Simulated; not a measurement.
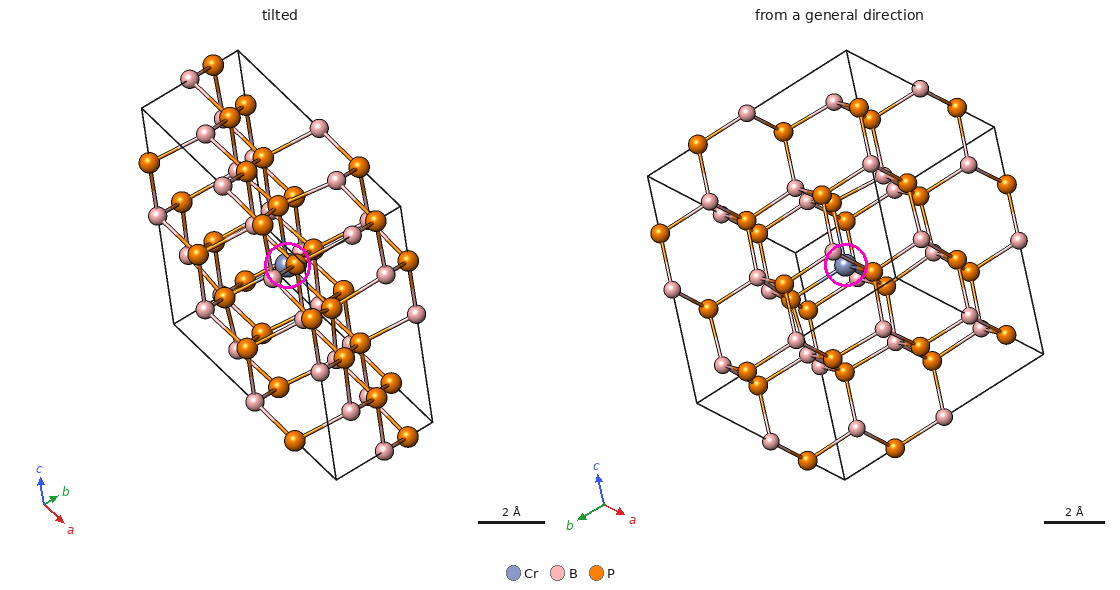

A ball-and-stick rendering, viewed slightly off an axis and from a general direction. The supercell is drawn as a box. The host is BP, in a cell of 32 sites, and the cell is neutral. A ring marks the defect's site.

> How does this supercell depart from the perfect host?

Chromium on a boron site (a substitutional impurity). It is bonded to four P in a tetrahedral arrangement at about 2.2 Å.

Run with DFT PBE, scalar-relativistic, plane waves, PAW and these settings: a cutoff energy of 420 eV, a 2×2×2 mesh of k-points, Gaussian smearing of 0.01 eV, collinear spins.

> Is a magnetic moment found?

Yes, a net moment of 1.0 μB per cell in this solution.

The atoms were relaxed in the host's cell with DFT PBE, scalar-relativistic, plane waves, PAW.

Time and hardware: a run of the PBE relaxation behind this (32 atoms in its input) took 22 s (wall time) on 4 threads of Arm Neoverse V1, with a peak memory of 1.1 GiB. The machine was shared with other jobs. The program was a development build.
